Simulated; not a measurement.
## GeB6N6: geometry relaxation (part 4 of 4)

GeB6N6 (slab, 13 atoms in the cell); DFT PBEsol, scalar-relativistic, plane waves, PAW; cutoff 420 eV, 8×7×1 k-mesh, Gaussian smearing of 0.05 eV, collinear spins. The structure derives from a Materials Project entry. The run did not end well. The input holds or restrains some coordinates. It belongs to a series of runs on one base structure; here: Ge put at a hollow B-N-B site.

Geometry of the input (Å; fractional positions):
```
3.7698  0.0000  0.0000
-1.6635  4.0057  0.0000
0.0000  0.0000  25.2605
B  0.0011  0.5004  0.3365
N  0.0016  0.1672  0.3365
B  0.0011  0.0004  0.3861
N  0.0016  0.6672  0.3861
B  0.0011  0.5004  0.4356
N  0.0016  0.1672  0.4356
B  0.0004  -0.0012  0.4844
N  0.0023  0.6668  0.4854
B  0.0035  0.5052  0.5373
N  -0.0006  0.1692  0.5344
B  0.0008  -0.0546  0.5731
N  0.0080  0.6596  0.5873
Ge 0.6699  0.1835  0.6032
```

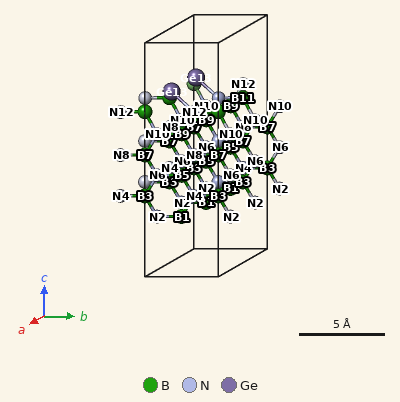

Fig. 1: The geometry at step 8 of the log (ball-and-stick view of the 2 × 1 repeat of the cell, with the vacuum cut short, seen slightly off an axis; neighbours outside the cell are drawn fainter; atoms are numbered from 1 in the order of the input).

Trajectory as extended XYZ, continued
```
13
Lattice="3.7698 0.0000 0.0000 -1.6635 4.0057 0.0000 0.0000 0.0000 25.2605" Properties=species:S:1:pos:R:3:forces:R:3 step=2 energy=-7446.68804
B    -0.8281    2.0044    8.5000    2.2332  -5.6133   2.8652
N    -0.2722    0.6697    8.5000   -1.5950   3.9029  -0.4688
B     0.0036    0.0015    9.7521   -0.2588   0.8872  -1.9606
N    -1.1039    2.6726    9.7521   -0.3423   0.8565  -0.7557
B    -0.8281    2.0044   11.0042    0.1424  -0.4169  -0.3234
N    -0.2722    0.6697   11.0042   -0.2512   0.2045   0.6025
B    -0.0382   -0.0169   12.2332   -0.0264   0.2221  -0.3125
N    -1.1053    2.6769   12.2647   -0.0318  -0.0820   0.4611
B    -0.7878    2.0366   13.5494    0.4791   0.1490  -1.2303
N    -0.2894    0.6730   13.5112    0.1234  -1.1422  -1.9029
B     0.2148   -0.1255   14.5914    0.1844   3.0538   3.3894
N    -0.9163    2.6452   14.8450    0.3739  -2.1502  -1.4735
Ge    2.2719    0.7922   15.4118   -1.0311   0.1283   1.1096
13
Lattice="3.7698 0.0000 0.0000 -1.6635 4.0057 0.0000 0.0000 0.0000 25.2605" Properties=species:S:1:pos:R:3:forces:R:3 step=3 energy=-7447.42920
B    -0.8281    2.0044    8.5000    2.2844  -5.7392   3.1866
N    -0.2722    0.6697    8.5000   -1.6701   4.0898  -0.7372
B     0.0036    0.0015    9.7521   -0.2423   0.8724  -1.6634
N    -1.1039    2.6726    9.7521   -0.3801   0.9206  -1.1561
B    -0.8281    2.0044   11.0042    0.1892  -0.5808  -0.3210
N    -0.2722    0.6697   11.0042   -0.2679   0.1978   0.2860
B    -0.0383   -0.0262   12.2290   -0.0072   0.0781   0.5230
N    -1.1066    2.6726   12.2546    0.0994  -0.0259  -0.4325
B    -0.7518    2.0343   13.4944    0.1031  -0.2684   0.4065
N    -0.2952    0.6392   13.5095    0.4603  -0.2951  -0.2617
B     0.2833   -0.0123   14.7342    0.1166   0.3069   0.8729
N    -0.8968    2.6283   14.7933   -0.6495   0.0368  -0.6050
Ge    2.2298    0.8358   15.5135   -0.0359   0.4071  -0.0982
13
Lattice="3.7698 0.0000 0.0000 -1.6635 4.0057 0.0000 0.0000 0.0000 25.2605" Properties=species:S:1:pos:R:3:forces:R:3 step=4 energy=-7447.55821
B    -0.8281    2.0044    8.5000    2.2830  -5.7544   3.2515
N    -0.2722    0.6697    8.5000   -1.6851   4.1155  -0.7800
B     0.0036    0.0015    9.7521   -0.2621   0.8408  -1.5599
N    -1.1039    2.6726    9.7521   -0.4152   0.9250  -1.2485
B    -0.8281    2.0044   11.0042    0.3224  -0.4279  -0.3467
N    -0.2722    0.6697   11.0042   -0.2765   0.3579   0.5449
B    -0.0001    0.0075   12.2485   -0.0675   0.0124   0.1199
N    -1.0791    2.6980   12.2469    0.1193  -0.0095   0.0635
B    -0.7518    2.0667   13.5015    0.0358  -0.2946  -0.2930
N    -0.2423    0.6886   13.5218    0.3842  -0.0114   0.1088
B     0.2596    0.0543   14.8094   -0.2824   0.2594   0.0243
N    -1.0313    2.6530   14.7776   -0.1099   0.6307  -0.1509
Ge    2.2005    0.9929   15.5335   -0.0458  -0.6440   0.2659
13
Lattice="3.7698 0.0000 0.0000 -1.6635 4.0057 0.0000 0.0000 0.0000 25.2605" Properties=species:S:1:pos:R:3:forces:R:3 step=5 energy=-7447.61651
B    -0.8281    2.0044    8.5000    2.2979  -5.7857   3.3421
N    -0.2722    0.6697    8.5000   -1.7059   4.1669  -0.8570
B     0.0036    0.0015    9.7521   -0.2716   0.8343  -1.4524
N    -1.1039    2.6726    9.7521   -0.4221   0.9483  -1.3443
B    -0.8281    2.0044   11.0042    0.3793  -0.4495  -0.2701
N    -0.2722    0.6697   11.0042   -0.2740   0.3361   0.5621
B     0.0033    0.0095   12.2540    0.0480   0.0913   0.1053
N    -1.0756    2.6983   12.2473   -0.0038  -0.0074   0.0469
B    -0.8007    2.0474   13.5041    0.1428  -0.1418  -0.0434
N    -0.2347    0.6925   13.5262    0.1721   0.0379  -0.0573
B     0.1517    0.0339   14.8398   -0.4327  -0.1093  -0.3554
N    -1.1617    2.6259   14.7732   -0.0983  -0.0370  -0.0210
Ge    2.0990    0.9256   15.5548    0.1683   0.1158   0.3449
13
Lattice="3.7698 0.0000 0.0000 -1.6635 4.0057 0.0000 0.0000 0.0000 25.2605" Properties=species:S:1:pos:R:3:forces:R:3 step=6 energy=-7447.68924
B    -0.8281    2.0044    8.5000    2.3226  -5.8563   3.5355
N    -0.2722    0.6697    8.5000   -1.7520   4.2758  -1.0233
B     0.0036    0.0015    9.7521   -0.2904   0.8256  -1.2395
N    -1.1039    2.6726    9.7521   -0.4519   0.9932  -1.5460
B    -0.8281    2.0044   11.0042    0.5158  -0.4985  -0.0814
N    -0.2722    0.6697   11.0042   -0.1776   0.3413   0.4491
B     0.0366    0.0236   12.2596   -0.0033   0.0882   0.0661
N    -1.0606    2.7014   12.2486   -0.0600   0.0200   0.1474
B    -0.8410    2.0270   13.5101    0.0625   0.0065   0.1020
N    -0.2050    0.7059   13.5235    0.0160  -0.0350   0.1957
B    -0.0179   -0.0133   14.8560   -0.5223  -0.1143  -0.8265
N    -1.3509    2.5800   14.7630    0.3215  -0.5189  -0.1577
Ge    1.9838    0.8866   15.6237    0.0192   0.4724   0.3785
13
Lattice="3.7698 0.0000 0.0000 -1.6635 4.0057 0.0000 0.0000 0.0000 25.2605" Properties=species:S:1:pos:R:3:forces:R:3 step=7 energy=-7447.83467
B    -0.8281    2.0044    8.5000    2.3300  -5.8775   3.5790
N    -0.2722    0.6697    8.5000   -1.7618   4.3041  -1.0679
B     0.0036    0.0015    9.7521   -0.3026   0.8313  -1.1872
N    -1.1039    2.6726    9.7521   -0.4504   1.0055  -1.5816
B    -0.8281    2.0044   11.0042    0.5472  -0.5581  -0.0377
N    -0.2722    0.6697   11.0042   -0.0947   0.3117   0.3677
B     0.0483    0.0256   12.2595   -0.0081   0.0397  -0.0811
N    -1.0627    2.6965   12.2508   -0.0534  -0.0015   0.2427
B    -0.8740    2.0033   13.5120   -0.0429   0.2451   0.1382
N    -0.2108    0.6994   13.5141    0.0334  -0.3229   0.6962
B    -0.1971   -0.0833   14.8273   -0.8223   0.0864  -1.0862
N    -1.4615    2.5345   14.7565    0.5262  -0.6020  -0.5179
Ge    1.8641    0.8716   15.6785    0.0994   0.5385   0.5344
13
Lattice="3.7698 0.0000 0.0000 -1.6635 4.0057 0.0000 0.0000 0.0000 25.2605" Properties=species:S:1:pos:R:3:forces:R:3 step=8 energy=-7447.98868
B    -0.8281    2.0044    8.5000    2.3357  -5.8999   3.6380
N    -0.2722    0.6697    8.5000   -1.7749   4.3352  -1.1179
B     0.0036    0.0015    9.7521   -0.2977   0.8310  -1.1340
N    -1.1039    2.6726    9.7521   -0.4567   1.0204  -1.6408
B    -0.8281    2.0044   11.0042    0.5654  -0.5819   0.0317
N    -0.2722    0.6697   11.0042   -0.0175   0.3113   0.3000
B     0.0562    0.0273   12.2590   -0.0562  -0.0167  -0.1032
N    -1.0638    2.6940   12.2519   -0.0179   0.0198   0.2074
B    -0.8935    1.9918   13.5127   -0.2378   0.2191   0.1488
N    -0.2222    0.6913   13.5115   -0.3401  -0.4310   0.9534
B    -0.3735   -0.1488   14.7778   -0.1357   0.3268  -1.1707
N    -1.5398    2.5070   14.7406    0.4549  -0.5755  -0.5874
Ge    1.7832    0.8814   15.7346   -0.0215   0.4415   0.4748
13
Lattice="3.7698 0.0000 0.0000 -1.6635 4.0057 0.0000 0.0000 0.0000 25.2605" Properties=species:S:1:pos:R:3:forces:R:3 step=9 energy=-7448.13291
B    -0.8281    2.0044    8.5000    2.3443  -5.8971   3.6346
N    -0.2722    0.6697    8.5000   -1.7733   4.3344  -1.1164
B     0.0036    0.0015    9.7521   -0.2654   0.8474  -1.1407
N    -1.1039    2.6726    9.7521   -0.4229   1.0298  -1.6418
B    -0.8281    2.0044   11.0042    0.4203  -0.6215   0.0185
N    -0.2722    0.6697   11.0042   -0.0398   0.3357   0.2538
B     0.0085    0.0083   12.2581   -0.0386   0.0663   0.0057
N    -1.1019    2.6809   12.2518    0.0011  -0.0012   0.0297
B    -0.9746    1.9630   13.5026   -0.1123  -0.0526   0.0778
N    -0.3312    0.6486   13.5124   -0.4903  -0.4033   0.5357
B    -0.5472   -0.2128   14.7166    0.2992   0.4699  -0.5641
N    -1.6099    2.4801   14.7111   -0.2492  -0.1795   0.0734
Ge    1.7342    0.9583   15.8797    0.3268   0.0717  -0.1661
13
Lattice="3.7698 0.0000 0.0000 -1.6635 4.0057 0.0000 0.0000 0.0000 25.2605" Properties=species:S:1:pos:R:3:forces:R:3 step=10 energy=-7448.18465
B    -0.8281    2.0044    8.5000    2.3601  -5.8865   3.6330
N    -0.2722    0.6697    8.5000   -1.7673   4.3298  -1.1110
B     0.0036    0.0015    9.7521   -0.2147   0.8643  -1.1284
N    -1.1039    2.6726    9.7521   -0.3614   1.0505  -1.6515
B    -0.8281    2.0044   11.0042    0.1400  -0.6331   0.0219
N    -0.2722    0.6697   11.0042   -0.1544   0.3896   0.3992
B    -0.0785   -0.0196   12.2622   -0.0325   0.1494   0.0154
N    -1.1708    2.6617   12.2487    0.0402  -0.0542  -0.0594
B    -1.1063    1.9256   13.4882    0.0491  -0.2819  -0.1919
N    -0.5060    0.5897   13.5157   -0.0971  -0.0656  -0.5515
B    -0.6550   -0.2318   14.7075    0.5084  -0.1488  -0.2538
N    -1.7353    2.4423   14.6735   -0.2560   0.2820   0.7160
Ge    1.8299    1.0082   15.9611   -0.2145   0.0046   0.1619
13
Lattice="3.7698 0.0000 0.0000 -1.6635 4.0057 0.0000 0.0000 0.0000 25.2605" Properties=species:S:1:pos:R:3:forces:R:3 step=11 energy=-7448.20297
B    -0.8281    2.0044    8.5000    2.3633  -5.8867   3.6213
N    -0.2722    0.6697    8.5000   -1.7671   4.3287  -1.1083
B     0.0036    0.0015    9.7521   -0.2005   0.8859  -1.1636
N    -1.1039    2.6726    9.7521   -0.3520   1.0601  -1.6128
B    -0.8281    2.0044   11.0042    0.1119  -0.7369   0.1604
N    -0.2722    0.6697   11.0042   -0.0787   0.3204   0.1015
B    -0.0899   -0.0327   12.2482   -0.1134  -0.1346   0.0556
N    -1.1777    2.6463   12.2564   -0.0783   0.0358  -0.0898
B    -1.1314    1.8931   13.4948   -0.0628   0.1812   0.0878
N    -0.5679    0.5492   13.4815    0.2555   0.0168   0.0249
B    -0.6059   -0.2417   14.6987   -0.2233  -0.0513   0.3314
N    -1.7041    2.4338   14.7295   -0.0045  -0.0169  -0.4442
Ge    1.7945    0.9651   15.9717    0.1499  -0.0024   0.0356
13
Lattice="3.7698 0.0000 0.0000 -1.6635 4.0057 0.0000 0.0000 0.0000 25.2605" Properties=species:S:1:pos:R:3:forces:R:3 step=12 energy=-7448.21917
B    -0.8281    2.0044    8.5000    2.3661  -5.8863   3.6297
N    -0.2722    0.6697    8.5000   -1.7675   4.3333  -1.1137
B     0.0036    0.0015    9.7521   -0.2066   0.8817  -1.1481
N    -1.1039    2.6726    9.7521   -0.3442   1.0588  -1.6429
B    -0.8281    2.0044   11.0042    0.0788  -0.7442   0.0555
N    -0.2722    0.6697   11.0042   -0.1377   0.3361   0.1927
B    -0.0951   -0.0332   12.2519   -0.0081   0.0207  -0.0648
N    -1.1869    2.6485   12.2498    0.0188  -0.1127   0.0863
B    -1.1183    1.9048   13.4933   -0.0150  -0.0003  -0.1002
N    -0.5371    0.5631   13.4899   -0.0418   0.0811   0.2158
B    -0.5858   -0.2226   14.7193    0.0543  -0.0641  -0.1243
N    -1.6919    2.4464   14.7171   -0.0115   0.0666   0.0697
Ge    1.8928    1.0168   16.0222    0.0143   0.0295  -0.0557
13
Lattice="3.7698 0.0000 0.0000 -1.6635 4.0057 0.0000 0.0000 0.0000 25.2605" Properties=species:S:1:pos:R:3:forces:R:3 step=13 energy=-7448.22125
B    -0.8281    2.0044    8.5000    2.3653  -5.8859   3.6284
N    -0.2722    0.6697    8.5000   -1.7668   4.3318  -1.1118
B     0.0036    0.0015    9.7521   -0.2113   0.8764  -1.1500
N    -1.1039    2.6726    9.7521   -0.3477   1.0592  -1.6369
B    -0.8281    2.0044   11.0042    0.0811  -0.7387   0.0676
N    -0.2722    0.6697   11.0042   -0.1353   0.3343   0.2006
B    -0.0889   -0.0296   12.2528   -0.0075   0.0069   0.0109
N    -1.1836    2.6486   12.2511   -0.0048   0.0016  -0.0043
B    -1.1037    1.9120   13.4946   -0.0019   0.0070   0.0052
N    -0.5194    0.5734   13.4957    0.0110   0.0008  -0.0239
B    -0.5577   -0.2123   14.7209    0.0057   0.0111   0.0136
N    -1.6632    2.4605   14.7228    0.0121   0.0102  -0.0122
Ge    1.9292    1.0355   16.0269    0.0000  -0.0149   0.0128
13
Lattice="3.7698 0.0000 0.0000 -1.6635 4.0057 0.0000 0.0000 0.0000 25.2605" Properties=species:S:1:pos:R:3:forces:R:3 step=14 energy=-7448.22125
B    -0.8281    2.0044    8.5000    2.3653  -5.8859   3.6284
N    -0.2722    0.6697    8.5000   -1.7668   4.3318  -1.1118
B     0.0036    0.0015    9.7521   -0.2113   0.8764  -1.1500
N    -1.1039    2.6726    9.7521   -0.3477   1.0592  -1.6369
B    -0.8281    2.0044   11.0042    0.0811  -0.7387   0.0676
N    -0.2722    0.6697   11.0042   -0.1353   0.3343   0.2006
B    -0.0889   -0.0296   12.2528   -0.0075   0.0069   0.0109
N    -1.1836    2.6486   12.2511   -0.0048   0.0016  -0.0043
B    -1.1037    1.9120   13.4946   -0.0019   0.0070   0.0052
N    -0.5194    0.5734   13.4957    0.0111   0.0008  -0.0239
B    -0.5577   -0.2123   14.7209    0.0057   0.0111   0.0136
N    -1.6632    2.4605   14.7228    0.0121   0.0102  -0.0122
Ge    1.9292    1.0355   16.0269    0.0000  -0.0149   0.0128
```

What the run reported

- outcome: stopped at the time limit
- hardware: 1 thread of Intel Xeon (Sapphire Rapids), 32 GiB of memory available, shared host
- wall time: 28 min
- peak memory: 1.3 GiB

Diagnosis

The run was cut off by its time limit, so the output is incomplete. Notes on the run: starting moments were lost or changed.
